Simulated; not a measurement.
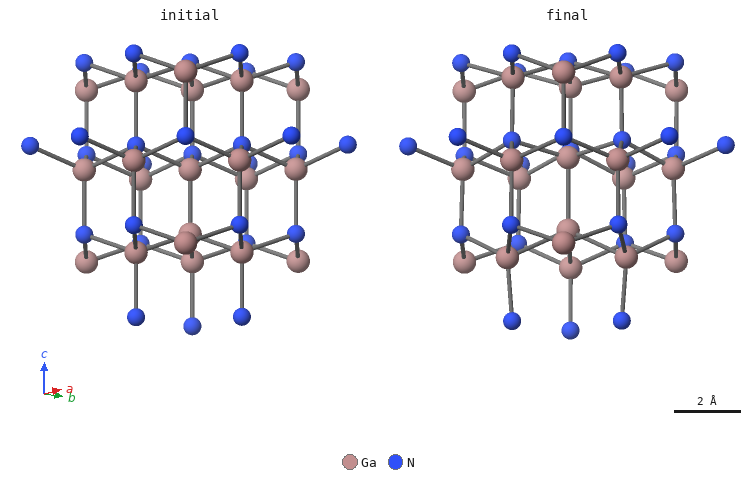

The structure of a defect cell of composition Ga37N35 (coarse preliminary run) before (left) and after (right) a relaxation, at one scale.

A ball-and-stick model of the atoms within 5.0 Å of the atom that moves most (axes of the cell of the calculation (origin shifted)), seen from a free direction.

Case: Ga on a N site (b), charge +0, atoms relaxed at the host's cell.

Level of theory: DFT PBE, scalar-relativistic, plane waves, PAW. (plane-wave cutoff 420 eV; k-point mesh 1 × 1 × 1; occupations gaussian; smearing width 0.01 eV; no spin polarisation; atoms relaxed in a fixed cell; force threshold 0.025 eV/Å; at most 45 steps)

Q: Summarise the run.

A: Over 5 geometry steps the energy falls by 4.329 eV per cell of the calculation. Largest force component: 7.1 eV/Å at the start, 0.021 eV/Å at the end. The largest move is that of a Ga atom, 0.37 Å along +c. Largest moves by element: Ga 0.37 Å, N 0.17 Å. The cell stays as it was. Among the contacts that change: Ga–Ga 1.967 → 2.287 Å, Ga–Ga 1.975 → 2.221 Å, Ga–N 1.975 → 1.928 Å, Ga–N 1.967 → 1.982 Å. Bond angles that change, for instance: Ga–Ga–N 109.8° → 99.9°, Ga–N–Ga 109.2° → 101.4°, N–Ga–N 109.2° → 116.5°.

Limits of the set-up: the k-point mesh may be coarse for a cell with partly filled bands.

Time and hardware: the PBE relaxation behind this (72 atoms in its input) took 2.7 min of wall time on 4 threads of Arm Neoverse V2, with a peak memory of 1.3 GiB. Command: `dft run input.yaml --threads 4 --pin off --max-ram 10240MiB --backend cpu --events-out ev --progress --plain --runs-dir out`. The machine was shared, and the program was a development build.
